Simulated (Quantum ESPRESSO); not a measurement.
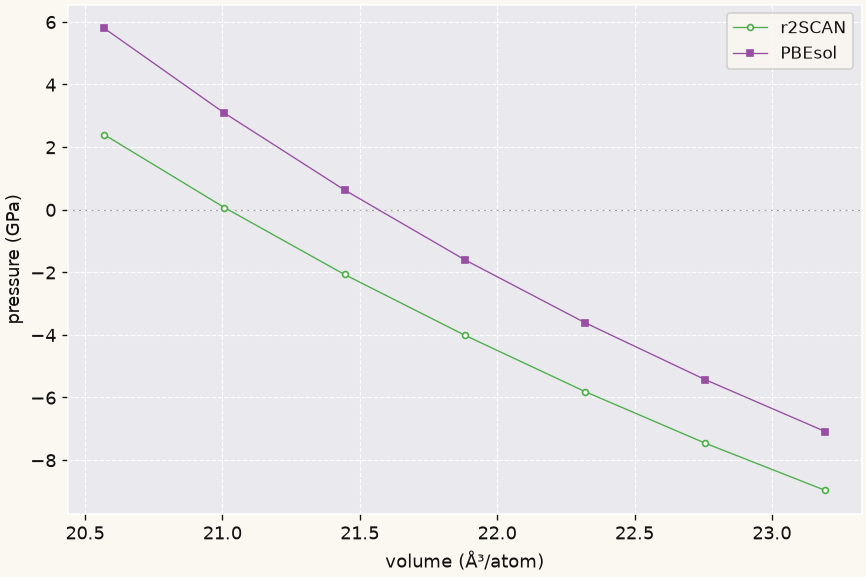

**Figure.** Pressure against volume, with one curve for each functional, for Hf (space group Fm-3m).

Settings that differ: r2SCAN: density cutoff 3540 eV, wave cutoff 884 eV, k mesh 8×8×8, potentials SG15-PBE-1.2; PBEsol: density cutoff 4900 eV, wave cutoff 612 eV, k mesh 10×10×10, potentials GBRV-1.5-PBEsol.

The fitted equilibrium volumes, smallest first, are r2SCAN 21.040, PBEsol 21.625 Å³/atom. The fitted bulk moduli, smallest first, are r2SCAN 107.0, PBEsol 111.2 GPa. For r2SCAN, the pressure falls from 2.40 GPa at volume 20.57 Å³/atom to −8.97 GPa at 23.20 Å³/atom, and changes sign near 21.02 Å³/atom. For PBEsol, the pressure falls from 5.80 GPa at volume 20.57 Å³/atom to −7.09 GPa at 23.20 Å³/atom, and changes sign near 21.57 Å³/atom.

Computed with Quantum ESPRESSO 7.5: plane-wave DFT, no spin polarisation; energies at scaled volumes of the given cell, shape and fractions fixed, counted from the fit's minimum, third-order Birch-Murnaghan fit. All runs: no spin polarisation.

- occupations: Fermi–Dirac
- smearing width: 0.05 eV

Caveats: potentials made for another functional (r2SCAN).

Wall times: PBEsol single point (7 runs), 3.9 to 4.2 s each; PBEsol equation of state, 28 s; r2SCAN single point (7 runs), 87 to 96 s each; r2SCAN equation of state, 11 min. They ran on 2 MPI ranks of Intel Xeon 6975P-C (Granite Rapids). The times give a sense of scale, and aren't a controlled comparison. The hosts were shared with other jobs.
